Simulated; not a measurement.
## In$_{16}$HSe$_{15}$: one change and its effect

System: In$_{16}$HSe$_{15}$ (defect cell, 32 atoms in the cell).
Method of the first run: DFT PBE, scalar-relativistic, plane waves, PAW, spin-polarised.

The structure derives from a Materials Project entry. Text and figures count atoms from 1; the logs count them from 0 in places.

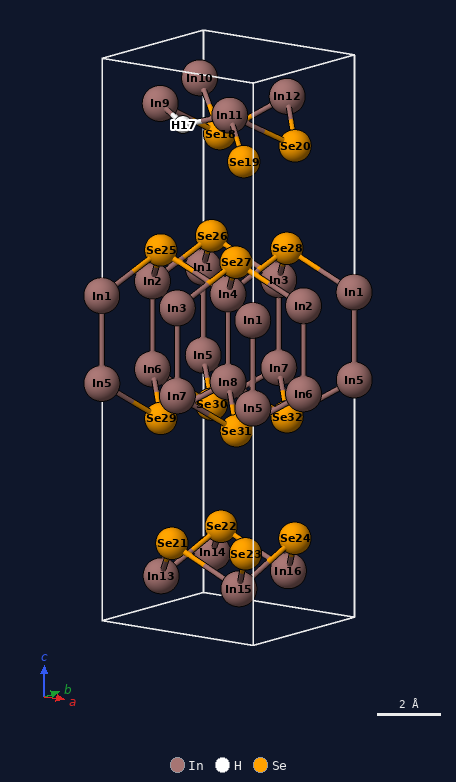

The input geometry (ball-and-stick view of the cell of the calculation, seen slightly off an axis; atoms are numbered from 1 in the order of the input). An atom can appear more than once, as a periodic image. Near neighbours in the periodic cell (some may lie outside the picture): In has 1 In at 2.82 to 2.87 Å and 3 Se at 2.61 to 2.72 Å; In has 1 H at 1.99 to 2.00 Å, 1 In at 2.87 Å and 2 Se at 2.69 to 2.73 Å; In has 1 In at 2.83 Å and 2 Se at 2.63 Å; H has 2 In at 1.99 to 2.00 Å; Se has 3 In at 2.61 to 2.73 Å.

**Input file, the first run**
```yaml
crystal:
  lattice:
    - [8.094659, 0.0, 0.0]
    - [-4.047329, 7.01018, 0.0]
    - [0.0, 0.0, 18.052065]
  atoms:
    - { symbol: In, position: [-0.0011089627, -0.0019994038, 0.5780392035] }
    - { symbol: In, position: [-0.0009192733, 0.4983448208, 0.5788626649] }
    - { symbol: In, position: [0.499137716, -0.0018975596, 0.5780341] }
    - { symbol: In, position: [0.4990904625, 0.498207662, 0.5776704322] }
    - { symbol: In, position: [-0.0009836188, -0.0011363064, 0.4218451256] }
    - { symbol: In, position: [-0.0008380666, 0.4985658887, 0.4223911291] }
    - { symbol: In, position: [0.4993684429, -0.0011775322, 0.4218837896] }
    - { symbol: In, position: [0.499239952, 0.4988834511, 0.4215556678] }
    - { symbol: In, position: [0.1735663153, 0.3145632905, 0.9116054158], spin: 0.5 }
    - { symbol: In, position: [0.132090118, 0.7645416327, 0.9327088805], spin: 0.5 }
    - { symbol: In, position: [0.6368089555, 0.310691855, 0.9111767412], spin: 0.5 }
    - { symbol: In, position: [0.6663670108, 0.8326874775, 0.9198475837] }
    - { symbol: In, position: [0.1612679002, 0.3416336375, 0.0696825469] }
    - { symbol: In, position: [0.1681352692, 0.8395846398, 0.0867127778] }
    - { symbol: In, position: [0.6767228278, 0.340974147, 0.0693006131] }
    - { symbol: In, position: [0.6698987361, 0.8395368707, 0.0761310423] }
    - { symbol: H, position: [0.3704338969, 0.2455789528, 0.8862553633], spin: 0.5 }
    - { symbol: Se, position: [0.3315028977, 0.665306466, 0.8472516288] }
    - { symbol: Se, position: [0.8304470015, 0.159972324, 0.84479143] }
    - { symbol: Se, position: [0.8327068813, 0.6632214107, 0.8477550365] }
    - { symbol: Se, position: [0.3393536351, 0.1824347601, 0.1433174215] }
    - { symbol: Se, position: [0.3381765861, 0.6688433592, 0.1490492138] }
    - { symbol: Se, position: [0.8341681875, 0.1714748967, 0.1470097959] }
    - { symbol: Se, position: [0.8283627644, 0.6672377321, 0.1494786297] }
    - { symbol: Se, position: [0.1663695249, 0.33117466, 0.6499190119] }
    - { symbol: Se, position: [0.1662978505, 0.8325394763, 0.6500615821] }
    - { symbol: Se, position: [0.664695704, 0.3311578397, 0.6499883915] }
    - { symbol: Se, position: [0.6654354217, 0.8309971311, 0.6496498477] }
    - { symbol: Se, position: [0.1655301708, 0.3321858674, 0.350303451] }
    - { symbol: Se, position: [0.1656684052, 0.8317507448, 0.3505718254] }
    - { symbol: Se, position: [0.6663014135, 0.3321566046, 0.35038577] }
    - { symbol: Se, position: [0.6659422746, 0.8324037177, 0.3501224407] }
magnetization:
  spin_polarized: true
basis:
  ecutwfc: 420
  fft_grid_basis: typed
kpoints:
  mp_grid: { grid: [3, 3, 1] }
hamiltonian:
  xc: pbe
  pseudopotentials: { kind: paw }
scf:
  occupations: { method: gaussian, width: 0.05 }
output:
  forces: true
  stress: false
  eigenvalues: true
  bader: true
  write_density: true
  volumetric_format: npy
  populations: true
```

Launched with:
```bash
dft run input.yaml --threads 4 --pin off --max-ram 10240MiB --backend cpu --events-out ev --progress --plain --runs-dir out
```

Hardware: 4 threads of Arm Neoverse N1, 98 GiB of memory available, shared host.

**Output, shortened to warnings, some set-up lines, iterations and results (the first run)**
```
Basis set: ecut = 420 eV, 20083 PW (Γ), exchange–correlation on 120×120×250 points (8 copies of the dense FFT grid, shifted against one another)
Symmetry: 1 space group operations
k-points: 5 of 9 (time reversal used)
[...]
SCF iter   1: F=—  HF=-171635.700090 eV  |F-HF|=—  |Δ(HF+E_count)|=         —  Δρ=1.88e-2 (↑1.49e-2 ↓1.88e-2)  dr2=2.16e1  dr2_m=4.90e-1  M=0.332 μB ∫|m|=0.405 μB  β_m=0.30  …
SCF iter   2: F=—  HF=-171634.492656 eV  |F-HF|=—  |Δ(HF+E_count)|=    1.21e0  Δρ=1.38e-2 (↑1.10e-2 ↓1.38e-2)  dr2=1.46e1  dr2_m=2.50e-1  M=0.328 μB ∫|m|=0.378 μB  β_m=0.30  …
SCF iter   3: F=—  HF=-171632.000581 eV  |F-HF|=—  |Δ(HF+E_count)|=    2.49e0  Δρ=6.54e-3 (↑6.54e-3 ↓5.07e-3)  dr2=2.08e0  dr2_m=1.30e-1  M=0.328 μB ∫|m|=0.367 μB  β_m=0.30  …
SCF iter   4: F=—  HF=-171631.857414 eV  |F-HF|=—  |Δ(HF+E_count)|=   1.43e-1  Δρ=4.40e-3 (↑4.40e-3 ↓3.46e-3)  dr2=1.29e0  dr2_m=6.80e-2  M=0.322 μB ∫|m|=0.350 μB  β_m=0.30  …
SCF iter   5: F=—  HF=-171631.706236 eV  |F-HF|=—  |Δ(HF+E_count)|=   1.51e-1  Δρ=2.71e-3 (↑2.50e-3 ↓2.71e-3)  dr2=4.22e-1  dr2_m=3.45e-2  M=0.315 μB ∫|m|=0.340 μB  β_m=0.30  …
[... 15 lines ...]
SCF iter  21: F=—  HF=-171631.754922 eV  |F-HF|=—  |Δ(HF+E_count)|=   6.68e-7  Δρ=2.29e-6 (↑2.29e-6 ↓2.28e-6)  dr2=9.13e-7  dr2_m=8.16e-9  M=0.314 μB ∫|m|=0.346 μB  β_m=0.89  …
SCF iter  22: F=—  HF=-171631.754922 eV  |F-HF|=—  |Δ(HF+E_count)|=   3.94e-7  Δρ=1.28e-6 (↑1.27e-6 ↓1.28e-6)  dr2=3.53e-7  dr2_m=2.35e-9  M=0.315 μB ∫|m|=0.346 μB  β_m=0.94  …
SCF iter  23: F=—  HF=-171631.754922 eV  |F-HF|=—  |Δ(HF+E_count)|=   9.49e-8  Δρ=5.37e-7 (↑5.37e-7 ↓5.14e-7)  dr2=1.06e-7  dr2_m=1.47e-10  M=0.315 μB ∫|m|=0.346 μB  β_m=0.97 …
SCF iter  24: F=-171631.754922 eV  HF=-171631.754922 eV  |F-HF|=3.66e-8  |Δ(HF+E_count)|=   1.80e-8  Δρ=3.30e-7 (↑3.30e-7 ↓3.17e-7)  dr2=5.38e-8  dr2_m=7.68e-11  M=0.315 μB …
SCF 1 converged in 24 iterations: F = -171631.754922 eV  dr2 = 5.38e-8
SCF converged after 24 iterations
Magnetization: 0.3147 μB (224.6573 up, 224.3427 down)
Absolute magnetization: 0.3438 μB (∫|ρ↑−ρ↓|, with the PAW one-centre terms)
Spin contamination: 0.0005 ħ² per cell (⟨S²⟩ above its minimum at these occupations)
Per-site moments (μB) at R_I (Å): [(7.895004885025344e-6, 1.1018792422746135), (5.109513731240081e-5, 1.1022715709955608), (1.4426521228622752e-5, 1.1017649201026145), (7.707222891912626e-5, 1.1015270957134367), (3.279085442958653e-5, 1.1012927216208075), (0.00010028419094196184, …
Free energy (F): -171631.754922 eV
Harris-Foulkes:  -171631.754922 eV  (|F-HF|=3.66e-8)
Internal energy: -171631.746913 eV  (E = F + TS)
E sigma→0 (E₀):  -171631.750917 eV
Entropy (-TS):   -0.008010 eV (-0.250 meV/atom)
Fermi energy:    6.313185 eV
--- Per-component energies (eV) ---
  E_band       = -7482.551464
  E_kinetic    = 5661.019409
  E_local      = -66221.383621  (includes V_loc(G=0)·N_el)
  E_nonlocal   = -3060.203881
  E_hartree    = 30383.785878
  E_xc         = -5008.009581
  E_vxc        = -3059.988570  (∫ρ·V_xc dr)
  E_paw        = -95148.204023  (= ΣΔE_a)
  E_vpaw       = -1569.548290  (= ΣTr[D̂ρ^β])
  E_aug_tail   = -0.009710  (compensation charges beyond the density's cutoff)
  E_ewald      = -38238.741384
  E_smearing   = -0.008010  (= −TS)
  E_closure    = -0.000000  (closes the sum)
  Σ components = -171631.754922   (vs F -171631.754922, Δ=0.00e0)
--- Forces (eV/Å), atoms counted from 1 ---
  atom   1  In    -0.00189320    -0.00034140    -0.00026216
[...]
```

The second run used a changed input.

**The two runs side by side**

```csv
quantity,the first run,the second run
outcome,converged,converged
free energy per atom (eV),−5363.4923,−5363.2822
"energy per atom, smearing taken to zero (eV)",−5363.4922,−5363.2820
gap on the mesh (eV),0.00,0.00
net moment of the cell (μB),0.31,0.00
absolute moment of the cell (μB),0.34,0.00
largest force (eV/Å),0.058,0.193
SCF iterations,24,26
irreducible k-points,5,5
plane waves at Γ,20083,20083
wall time (shared host),10 min,13 min
```

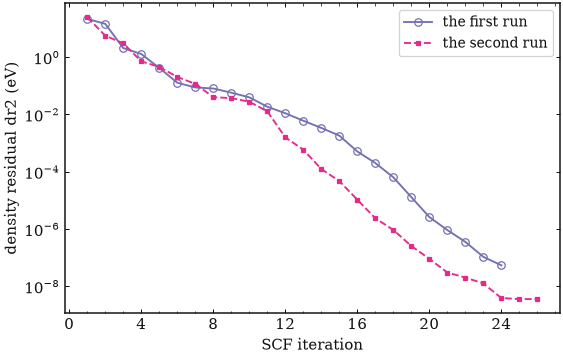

Convergence of the two runs: density residual dr2 against the SCF iteration. The first run takes 24 iterations in all, and the second run takes 26.

What was changed in the input?

The change (lines with − go, lines with + come):
```diff
+total_charge: -1
```

The total energies belong to different systems, so their difference says nothing on which is more stable or more accurate. The net moment of the cell goes from 0.31 to 0.00 μB. The largest force goes from 0.058 to 0.193 eV/Å. A charged cell is computed with a uniform neutralising background, so its energy and pressure depend on the cell and aren't those of a real crystal. The SCF takes 26 iterations against 24.

**Output, shortened to warnings, some set-up lines, iterations and results (the second run)**
```
WARN: the starting moments were not kept: the SCF closed with an absolute magnetisation of 9.0e-4 μB, where they sum to 2 μB in size (4 sites). That is at most 0.1 of that sum. Measured as dr2_m measures the in/out step, that magnetisation stands 1.7e-8 eV from none, at or under the dr2_threshold of 1.0e-7 eV: it is no larger than a step whose dr2_m would equal this threshold. The system may hold …
Basis set: ecut = 420 eV, 20083 PW (Γ), exchange–correlation on 120×120×250 points (8 copies of the dense FFT grid, shifted against one another)
Symmetry: 1 space group operations
k-points: 5 of 9 (time reversal used)
[...]
SCF iter   1: F=—  HF=-171629.237103 eV  |F-HF|=—  |Δ(HF+E_count)|=         —  Δρ=1.82e-2 (↑1.44e-2 ↓1.82e-2)  dr2=2.49e1  dr2_m=4.88e-1  M=0.331 μB ∫|m|=0.390 μB  β_m=0.30  …
SCF iter   2: F=—  HF=-171626.044031 eV  |F-HF|=—  |Δ(HF+E_count)|=    3.19e0  Δρ=1.20e-2 (↑9.78e-3 ↓1.20e-2)  dr2=5.64e0  dr2_m=2.51e-1  M=0.349 μB ∫|m|=0.377 μB  β_m=0.30  …
SCF iter   3: F=—  HF=-171625.350323 eV  |F-HF|=—  |Δ(HF+E_count)|=   6.94e-1  Δρ=7.43e-3 (↑6.45e-3 ↓7.43e-3)  dr2=3.04e0  dr2_m=1.36e-1  M=0.163 μB ∫|m|=0.230 μB  β_m=0.30  …
SCF iter   4: F=—  HF=-171625.035967 eV  |F-HF|=—  |Δ(HF+E_count)|=   3.14e-1  Δρ=3.24e-3 (↑3.09e-3 ↓3.24e-3)  dr2=7.16e-1  dr2_m=7.00e-2  M=0.207 μB ∫|m|=0.251 μB  β_m=0.30  …
SCF iter   5: F=—  HF=-171625.035828 eV  |F-HF|=—  |Δ(HF+E_count)|=   1.39e-4  Δρ=2.62e-3 (↑2.62e-3 ↓2.30e-3)  dr2=4.56e-1  dr2_m=3.66e-2  M=0.193 μB ∫|m|=0.233 μB  β_m=0.30  …
[... 17 lines ...]
SCF iter  23: F=—  HF=-171625.031480 eV  |F-HF|=—  |Δ(HF+E_count)|=   1.85e-7  Δρ=6.64e-7 (↑5.94e-7 ↓6.64e-7)  dr2=1.25e-8  dr2_m=3.06e-9  M=0.003 μB ∫|m|=0.004 μB  β_m=0.99  …
SCF iter  24: F=—  HF=-171625.031480 eV  |F-HF|=—  |Δ(HF+E_count)|=   6.14e-8  Δρ=4.60e-7 (↑4.60e-7 ↓4.58e-7)  dr2=3.86e-9  dr2_m=1.80e-9  M=0.002 μB ∫|m|=0.003 μB  β_m=0.96  …
SCF iter  25: F=—  HF=-171625.031480 eV  |F-HF|=—  |Δ(HF+E_count)|=   5.38e-8  Δρ=2.87e-7 (↑2.87e-7 ↓2.67e-7)  dr2=3.57e-9  dr2_m=6.35e-10  M=0.001 μB ∫|m|=0.002 μB  β_m=0.98 …
SCF iter  26: F=-171625.031480 eV  HF=-171625.031480 eV  |F-HF|=2.33e-9  |Δ(HF+E_count)|=   1.87e-8  Δρ=1.66e-7 (↑1.63e-7 ↓1.66e-7)  dr2=3.53e-9  dr2_m=1.99e-10  M=0.001 μB …
SCF 1 converged in 26 iterations: F = -171625.031480 eV  dr2 = 3.53e-9
WARN: the starting moments were not kept: the SCF closed with an absolute magnetisation of 9.0e-4 μB, where they sum to 2 μB in size (4 sites). That is at most 0.1 of that sum. Measured as dr2_m measures the in/out step, that magnetisation stands 1.7e-8 eV from none, at or under the dr2_threshold …
SCF converged after 26 iterations
Magnetization: 0.0008 μB (225.0004 up, 224.9996 down)
Absolute magnetization: 0.0009 μB (∫|ρ↑−ρ↓|, with the PAW one-centre terms)
Spin contamination: 0.0000 ħ² per cell (⟨S²⟩ above its minimum at these occupations)
[...]
```

For the second run: Warnings: some starting moments were not kept. The cell is charged and computed with a neutralising background, so its energy and pressure depend on the cell and aren't those of a real crystal.
